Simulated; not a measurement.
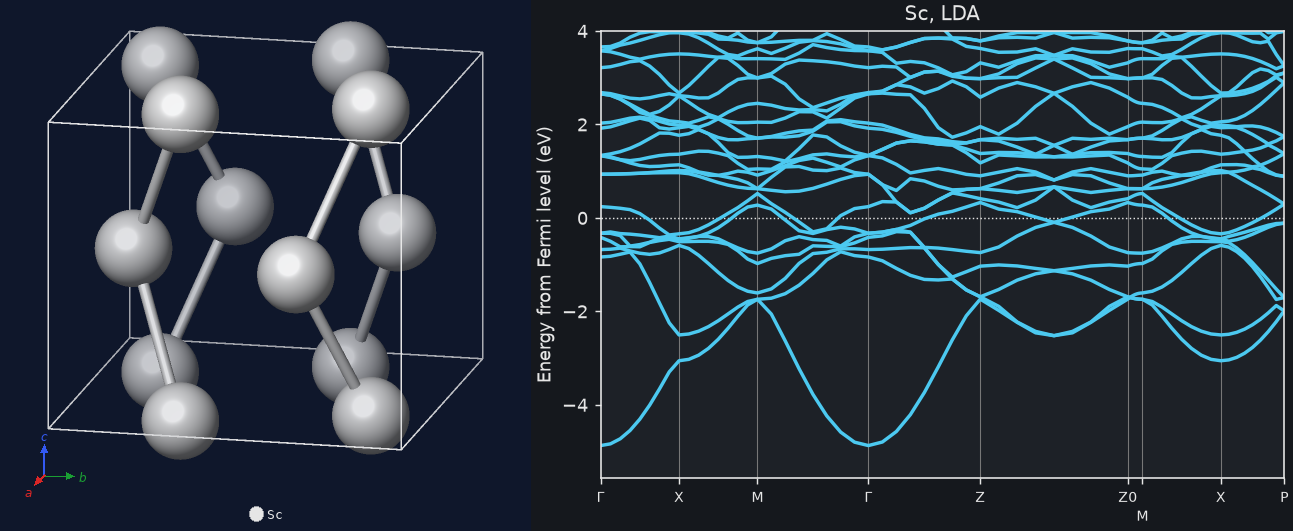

Write a caption that states what the plot shows.

Band structure of Sc, space group I4/mcm, 4 atoms in the cell, beside the structure. Computed with an electronic-structure code: DFT, LDA, all-electron PAW with datasets made for the crystal, scalar-relativistic, no spin polarisation, 8×8×8 k mesh, 220 eV cutoff, Fermi-Dirac smearing of 0.08 eV. Energies are counted from the Fermi level. The path runs straight from each named point to the next.

A metal: 2 bands cross the Fermi level along this path. The last band that the electron count would fill rises to 0.33 eV above the Fermi level at Z, leaving holes there, and the next band dips to 0.37 eV below it between Γ and X, holding electrons: an overlap of 0.69 eV. Bands cross the Fermi level on Γ–X, X–M, M–Γ, Γ–Z, Z–Z0, M–X and X–P, and not on Z0–M. At Γ the nearest levels lie 0.33 eV below and 0.24 eV above the Fermi level.

Cost: the run behind this (4 atoms in its input) needed 55 s on one thread (processor not recorded). Launch command: `dft run input.yaml --threads 1 --pin off --max-ram 4096MiB --backend cpu --events-out ev --progress --plain --runs-dir out`. The program was a development build.
